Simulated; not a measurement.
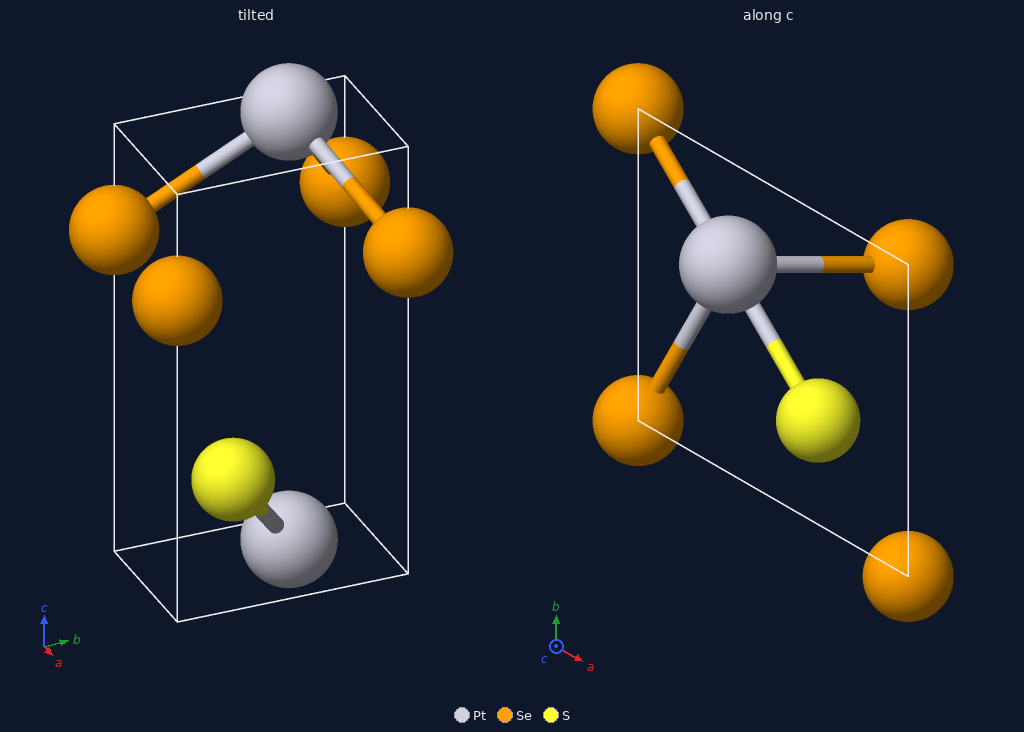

Ball-and-stick model, viewed slightly off an axis and along the c axis. The lines enclose the conventional unit cell; boundary atoms appear with their images.

PtSeS, space group P3m1 (No. 156), a = 3.64 Å, b = 3.64 Å, c = 5.17 Å, α = 90.00°, β = 90.00°, γ = 120.00°.

Results below were computed with DFT, r2SCAN+rVV10, plane waves, PAW; the settings were wavefunction cutoff 500 eV, a 12×12×6 sampling of the Brillouin zone, Fermi-Dirac smearing of 0.02 eV, no spin polarisation.

> Predict the gap.

A semiconductor at this level, with a gap of 0.27 eV, indirect; the smallest direct gap is 0.88 eV.

Provenance: a structure listed in the Materials Project. The geometry was optimised with DFT, r2SCAN+rVV10, plane waves, PAW.

Cost: the r2SCAN+rVV10 relaxation behind this (3 atoms in its input) needed 89 s (wall time) on 2 threads of Intel Xeon Platinum 8488C (Sapphire Rapids). The host was shared, and the program was a development build.
